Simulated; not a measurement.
Convergence test: the smearing width is varied and all else is held.
System: Pa (C2/m, 1 atom in the cell).
Method: DFT, PBE, plane waves (420 eV) with PAW, scalar-relativistic; 13×13×11 k-mesh, Methfessel–Paxton smearing.
ΔE is the free energy less its value at the smallest setting, 0.01 eV.
Values: 0.2 eV, 0.1 eV, 0.03 eV and 0.01 eV.

**How do the results converge (to 1 meV/atom)?**

The free energy is within 1 meV/atom of the smallest setting's value from 0.1 eV down. It is off by −1.2 meV/atom at 0.2 eV.

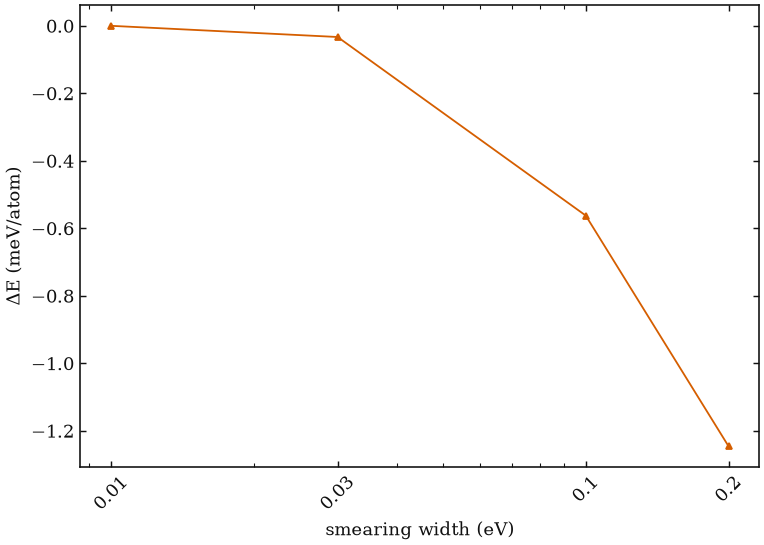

Time and hardware: 4 timed runs behind this needed 12 to 16 s of wall time each, on one thread of Intel Xeon Platinum 8259CL (Skylake/Cascade Lake). The hosts were shared, and the program was a development build.
